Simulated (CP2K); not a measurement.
## Energy of Ag along an even scaling of the cell

System: Ag (Fm-3m, 1 atom in the cell).
Method: Kohn-Sham DFT of a periodic cell, r2SCAN, GTH-SCAN with UZH-TZVP basis, no spin polarisation (CP2K 2026.2).

The 6 runs differ only in the geometry, by an even scaling of the cell at fixed fractional positions. The structure derives from an entry of the Crystallography Open Database.

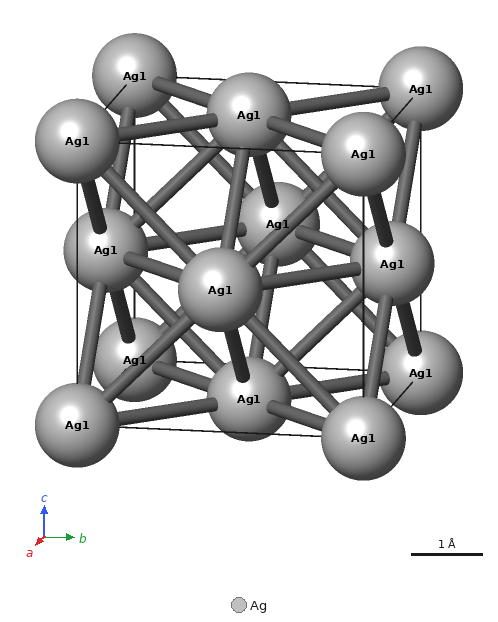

Figure 1. The structure of run 4 (ball-and-stick view of the cell 4 times as large as that of the calculation, set on its symmetry axes, seen slightly off an axis; atoms are numbered from 1 in the order of the input). An atom can appear more than once, as a periodic image.

## Input of run 4
```
&GLOBAL
  PROJECT ag_eos
  RUN_TYPE ENERGY_FORCE
  PRINT_LEVEL LOW
&END GLOBAL
&FORCE_EVAL
  METHOD QS
  STRESS_TENSOR ANALYTICAL
  &DFT
    BASIS_SET_FILE_NAME BASIS_MOLOPT_UZH
    POTENTIAL_FILE_NAME POTENTIAL_UZH
    WFN_RESTART_FILE_NAME previous-RESTART.kp
    &MGRID
      CUTOFF 675
      REL_CUTOFF 60
      NGRIDS 4
    &END MGRID
    &QS
      METHOD GPW
      EPS_DEFAULT 1.0E-9
    &END QS
    &KPOINTS
      SCHEME MONKHORST-PACK 11 11 11
      GAMMA_CENTERED T
      SYMMETRY T
      SYMMETRY_BACKEND SPGLIB
    &END KPOINTS
    &SCF
      SCF_GUESS RESTART
      EPS_SCF 1.0E-6
      MAX_SCF 100
      ADDED_MOS 11
      CHOLESKY OFF
      EPS_EIGVAL 1.0E-7
      &DIAGONALIZATION ON
        ALGORITHM STANDARD
      &END DIAGONALIZATION
      &MIXING ON
        METHOD BROYDEN_MIXING
        ALPHA 0.4
        BETA 1.5
        NBUFFER 8
      &END MIXING
      &SMEAR ON
        METHOD FERMI_DIRAC
        ELECTRONIC_TEMPERATURE [K] 580.226
      &END SMEAR
    &END SCF
    &XC
      &XC_FUNCTIONAL
        &MGGA_X_R2SCAN
        &END MGGA_X_R2SCAN
        &MGGA_C_R2SCAN
        &END MGGA_C_R2SCAN
      &END XC_FUNCTIONAL
    &END XC
    &PRINT
      &KPOINTS ON
      &END KPOINTS
      &MULLIKEN ON
      &END MULLIKEN
      &MO ON
        ENERGIES T
        OCCUPATION_NUMBERS T
        &EACH
          QS_SCF 0
        &END EACH
        ADD_LAST NUMERIC
      &END MO
    &END PRINT
  &END DFT
  &SUBSYS
    &CELL
      ABC 2.9080169992 2.9080169992 2.9080169992
      ALPHA_BETA_GAMMA 60.0000000013 60.0000000005 59.9999999996
      PERIODIC XYZ
    &END CELL
    &COORD
      Ag  0.0000000000 0.0000000000 0.0000000000
    &END COORD
    &KIND Ag
      BASIS_SET TZVP-MOLOPT-SCAN-GTH-q11
      POTENTIAL GTH-SCAN-q11
    &END KIND
    &PRINT
      &ATOMIC_COORDINATES ON
      &END ATOMIC_COORDINATES
      &CELL ON
      &END CELL
    &END PRINT
  &END SUBSYS
  &PRINT
    &FORCES ON
    &END FORCES
    &STRESS_TENSOR ON
    &END STRESS_TENSOR
  &END PRINT
&END FORCE_EVAL
```

Command:
```bash
OMP_NUM_THREADS=1 cp2k.psmp -i ag_eos.inp -o ag_eos.out
```

Run 3 has the same physical settings and fractional positions; its lattice vectors (Å) are:
```
   2.869496    0.000000    0.000000
   1.434748    2.485056    0.000000
   1.434748    0.828352    2.342933
```

## Results, with one run withheld

| run | volume per atom (Å³) | free energy per atom, from the lowest run given (meV) | pressure (GPa) |
| --- | --- | --- | --- |
| 1 | 16.025 | 39.22 | 10.75 |
| 2 | 16.366 | 20.05 | 7.34 |
| 3 | 16.707 | ? | ? |
| 4 | 17.389 | 0.00 | −0.51 |
| 5 | 17.730 | 3.21 | −2.46 |
| 6 | 18.071 | 8.83 | −3.89 |

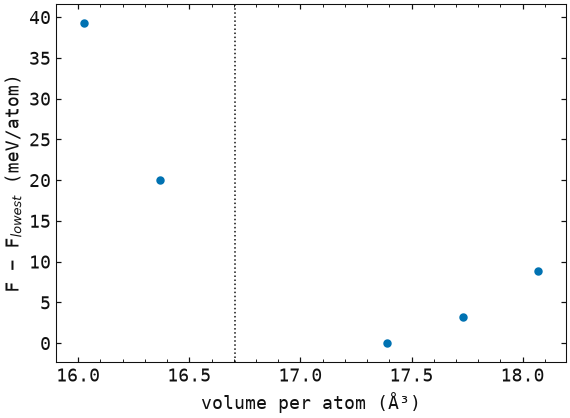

Figure 2. Free energy per atom of the runs given; the dotted line marks run 3.

Fit the runs given and predict run 3.

A cubic polynomial in V^(−2/3) (the Birch–Murnaghan form), fitted to the 5 runs given, misses them by at most 0.28 meV per atom. With x = V^(−2/3) − 0.15075 Å⁻², it reads F = 1.189 + 1548.7 x + 5.8374e+05 x² + 9.273e+06 x³ (meV per atom). At run 3 it gives 7.80 meV per atom, and the run itself gives 7.68. The slope of the fit gives a pressure −dF/dV of 4.24 GPa there, and the run prints 4.35 GPa. The two needn't agree exactly: the fit is approximate, and the printed stress carries an error of its own. The fit has its minimum at 17.321 Å³ per atom, where V d²F/dV² gives 100 GPa: the bulk modulus at this level, since symmetry fixes the shape and the positions.

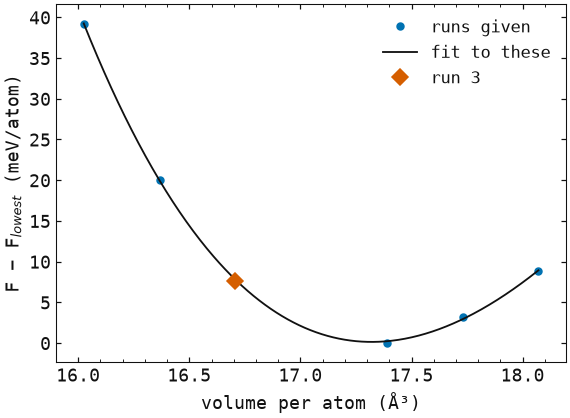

Figure 3. The fit and the withheld run.

## Some lines of the output (run 3)
```
[...]
 CELL| Volume [angstrom^3]:                                            16.707125
 CELL_REF| Volume [angstrom^3]:                                        16.707125
                        Smear method:                                FERMI_DIRAC
  Step     Update method      Time    Convergence         Total energy    Change
  Fermi energy:                                                 0.31017511389812
  Total energy:                                               -36.57891338729386
  Total energy (extrapolated to T->0):                        -36.57887452972209
 MO| E(Fermi):            0.310175 a.u.          8.440294 eV
```

Timing: 6 timed runs behind this (r2SCAN single point) took 2.6 to 3.3 min of wall time each (median 2.8 min), on one thread of Intel Xeon 6975P-C (Granite Rapids). The hosts were shared with other jobs.
